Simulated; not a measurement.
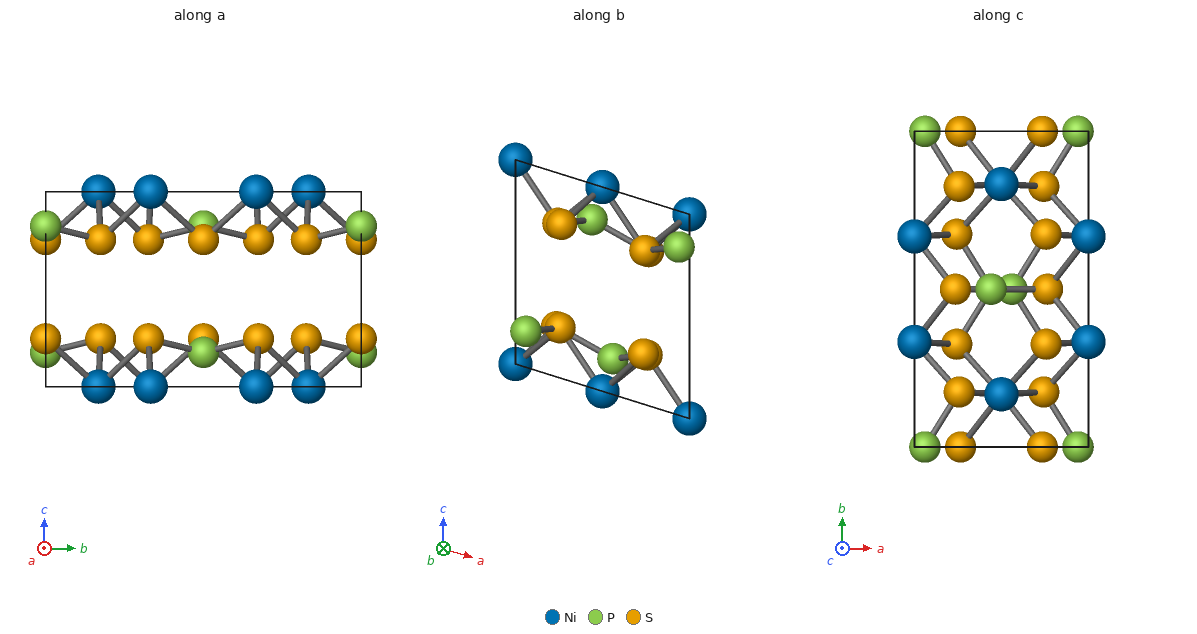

The crystal in a ball-and-stick representation, seen along the a axis, along the b axis and along the c axis. The conventional unit cell is drawn as a box.

Lattice: a = 5.77 Å, b = 9.99 Å, c = 6.46 Å, α = 90.00°, β = 107.41°, γ = 90.00°.

Sticks join Ni–S up to 2.98 Å, P–P up to 2.48 Å, P–S up to 2.46 Å (cut-off distances).

The composition is NiPS3.

### What lattice type does the structure have?

Base-centred monoclinic.

### What space-group symmetry does the structure have?

C2/m (No. 12), with Ni on 4g, P on 4i, S on 8j and S on 4i.

### Describe the environment of the S atoms.

Two Ni and one P in a trigonal pyramidal arrangement (about 2.4 Å to Ni, 2.1 Å to P).

### Is the bonded network molecular, chain-like, layered or three-dimensional?

The bonds build NiPS3 layers parallel to (001).

Its origin is a structure listed in the Materials Project. Relaxation method: DFT PBE+D3(BJ), scalar-relativistic, plane waves, PAW.

The PBE+D3(BJ) cell relaxation behind this (10 atoms in its input) took 6.1 min of wall time on 2 threads of Arm Neoverse V1, with a peak memory of 1.5 GiB. The host was shared, so the time is rough. The program was a development build.
